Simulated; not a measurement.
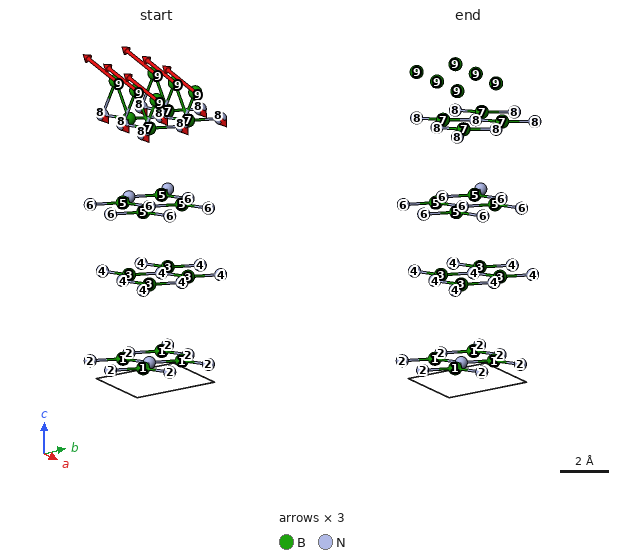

The structure of a slab of composition B$_{5}$N$_{4}$ (cut from the P6_3/mmc phase) before (left) and after (right) a constrained relaxation, at one scale. The red arrows give the displacements, magnified 3 times.

The picture is a ball-and-stick view of the 2 × 2 repeat of the cell, outlined in the plane, without the vacuum, seen slightly off an axis.

Case: B put at a bridge N-B site. The slab is the (0 0 1) face of BN with B on it. 4 atoms are held fixed.

The calculation used DFT PBE+D3(BJ), scalar-relativistic, plane waves, PAW.

Input
```yaml
crystal:
  lattice:
    - [2.5064381127, 0.0, 0.0]
    - [-1.2532190563, 2.1706390786, 0.0]
    - [0.0, 0.0, 28.925271178]
  atoms:
    - { symbol: B, position: [0.6666666667, 0.3333333333, 0.2938606849] }
    - { symbol: "N", position: [0.3333333333, 0.6666666667, 0.2938606849] }
    - { symbol: B, position: [0.3333333333, 0.6666666667, 0.4082389981] }
    - { symbol: "N", position: [0.6666666667, 0.3333333333, 0.4082389981] }
    - { symbol: B, position: [0.6666666667, 0.3333333333, 0.5226173113] }
    - { symbol: "N", position: [0.3333333333, 0.6666666667, 0.5226173113] }
    - { symbol: B, position: [0.3333333333, 0.6666666667, 0.6369956245] }
    - { symbol: "N", position: [0.6666666667, 0.3333333333, 0.6369956245] }
    - { symbol: B, position: [0.0, 0.5, 0.6895448294], spin: 1.0 }
basis:
  ecutwfc: 420
kpoints:
  mp_grid: { grid: [12, 12, 1] }
hamiltonian:
  xc: pbe
  dispersion: d3bj
scf:
  occupations: { method: gaussian, width: 0.05 }
output:
  forces: true
  eigenvalues: true
  populations: true
  write_density: true
  write_potential: true
  elf: true
  volumetric_format: npy
magnetization:
  spin_polarized: true
relax:
  adjacent_minimum: "off"
  f_tol: 0.03
  max_steps: 70
  constraints: [{ sites: [0, 1, 2, 3] }]
efield:
  axis: 3
  dipole_correction: true
  ramp_width: 0.04
```

Command:
```bash
dft run input.yaml --threads 2 --pin off --max-ram 5120MiB --backend cpu --events-out ev --progress --plain --runs-dir out
```

What changed between the two?

The energy falls by 1.069 eV per cell of the calculation in 11 geometry steps. The largest force component goes from 4.2 to 0.012 eV/Å. The largest move is that of B9, 0.68 Å at 63° to the normal (+c side). Largest moves by element: B 0.68 Å, N 0.17 Å. The lattice vectors keep their values. Near-neighbour distances that change, for instance: B7–B9 1.683 → 2.357 Å, N8–B9 1.683 → 1.947 Å. Near contacts open, among them: B7–B9 (1.68 → 2.36 Å). The program noted that the starting moments weren't kept. Cost: 7.1 min on 2 threads of Arm Neoverse V2 (shared host), peak memory 0.59 GiB.

Limits of the set-up: the periodic images lie only 2.5 Å apart, so the values are limited by the cell's size.
